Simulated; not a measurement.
## Electronic structure of Ba2ZrS4 in real space

Input

```
crystal:
  lattice:
    - [-2.3926106269, 2.3926106269, 7.5561080933]
    - [2.3926106269, -2.3926106269, 7.5561080933]
    - [2.3926106269, 2.3926106269, -7.5561080933]
  atoms:
    - { symbol: Ba, position: [0.6407697415, 0.6407697415, 0.0] }
    - { symbol: Ba, position: [0.3592302585, 0.3592302585, 0.0] }
    - { symbol: Zr, position: [0.0, 0.0, 0.0] }
    - { symbol: S, position: [0.5, 0.0, 0.5] }
    - { symbol: S, position: [0.0, 0.5, 0.5] }
    - { symbol: S, position: [0.8343984165, 0.8343984165, 0.0] }
    - { symbol: S, position: [0.1656015835, 0.1656015835, 0.0] }
basis:
  ecutwfc: 420
kpoints:
  mp_grid: { grid: [10, 10, 10] }
hamiltonian:
  xc: lda
scf:
  occupations: { method: gaussian, width: 0.02 }
output:
  forces: true
  stress: true
  eigenvalues: true
  write_density: true
  write_potential: true
  elf: true
  volumetric_format: npy
relax:
  adjacent_minimum: "off"
  f_tol: 0.01
  max_steps: 30
  cell: { stress_tol: 0.1, fix: [volume] }
```

Run with:

```sh
dft run input.yaml --threads 2 --pin off --max-ram 5120MiB --backend cpu --events-out ev --progress --plain --runs-dir out
```

Below, planes, directions and counts refer to the conventional cell (a = 4.79 Å, b = 4.79 Å, c = 15.11 Å, α = 90.00°, β = 90.00°, γ = 90.00°).

The fields are those of the run's last geometry, not of the input's.

Space group I4/mmm; a structure from a database of computed crystals, not necessarily the ambient phase; changed on purpose from its base cell (volume × 0.94, shape and atoms relaxed); computed pressure about 5 GPa in this cell.

These are results of an electronic-structure code, DFT LDA, scalar-relativistic, plane waves, PAW, not measurements.

The density is the valence pseudo-density of a PAW calculation; it isn't the true density close to the nuclei.

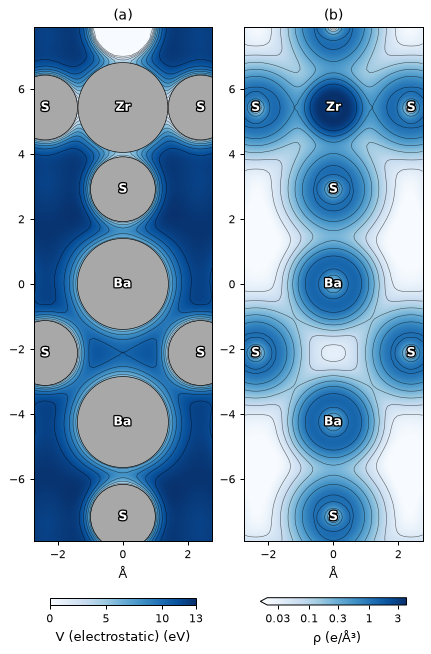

Figure 1. (a) electrostatic potential (local pseudopotential plus Hartree) felt by an electron; (b) valence pseudo-density on the (010) plane of the conventional cell. Grey discs cover the atomic cores in the potential map.

Q: Read the bonding off the picture.

A:
- Atoms in the plane: Ba, Zr and S.
- Zr–S (2.39 Å): the density is about 0.56 e/Å³ at the midpoint.
- Ba–S (2.91 Å): ρ is about 0.25 e/Å³ halfway.
- Zr–S (2.51 Å): ρ is about 0.47 e/Å³ halfway.
- Ba–S (3.20 Å): ρ at the midpoint is about 0.15 e/Å³.
- Between the atoms the lowest density in this plane is 0.01 e/Å³.
- Outside the cores the potential energy rises away from the atoms and is highest about 1.8 Å from the nearest atoms; its zero is arbitrary.

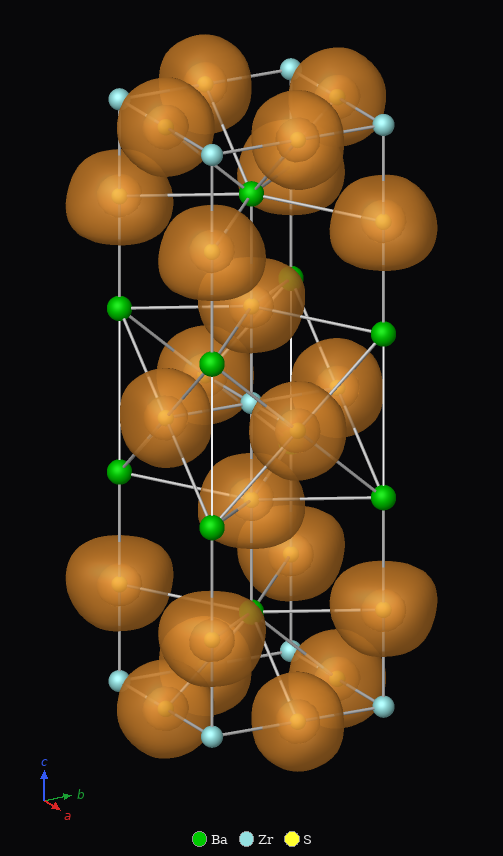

Figure 2. Isosurface of the electron localisation function at 0.7 (orange), seen at an oblique angle. Core shells and regions of very low density are left out. Sticks mark near contacts.

Q: Describe the localisation domains.

A: The surface consists of eight regions wrapped around S (the valence shell of each), counted in one cell of 14 atoms. Any copies at cell faces, edges or corners count once. Profiles from the grid: Zr–S (2.39 Å): the ELF peaks at about 0.85 in the valence shell of S, 0.8 Å from its nucleus, and is about 0.35 at the midpoint. Ba–S (2.91 Å): the ELF peaks at about 0.85 in the valence shell of S, 0.8 Å from its nucleus, and drops to about 0.20 between the two atoms: an ionic contact with no shared pair.

Q: Does the calculation make it a metal, or give it a gap?

A: It is gapped, with a Kohn–Sham gap of 0.27 eV on the k-point mesh (the band edges may lie off the mesh, which would make the gap smaller).

A run of the LDA fixed-volume relaxation behind this (7 atoms in its input) took 73 s on 2 threads of Intel Xeon Platinum 8375C (Ice Lake), with a peak memory of 0.85 GiB. The host was shared, so the time is rough. The program was a development build.
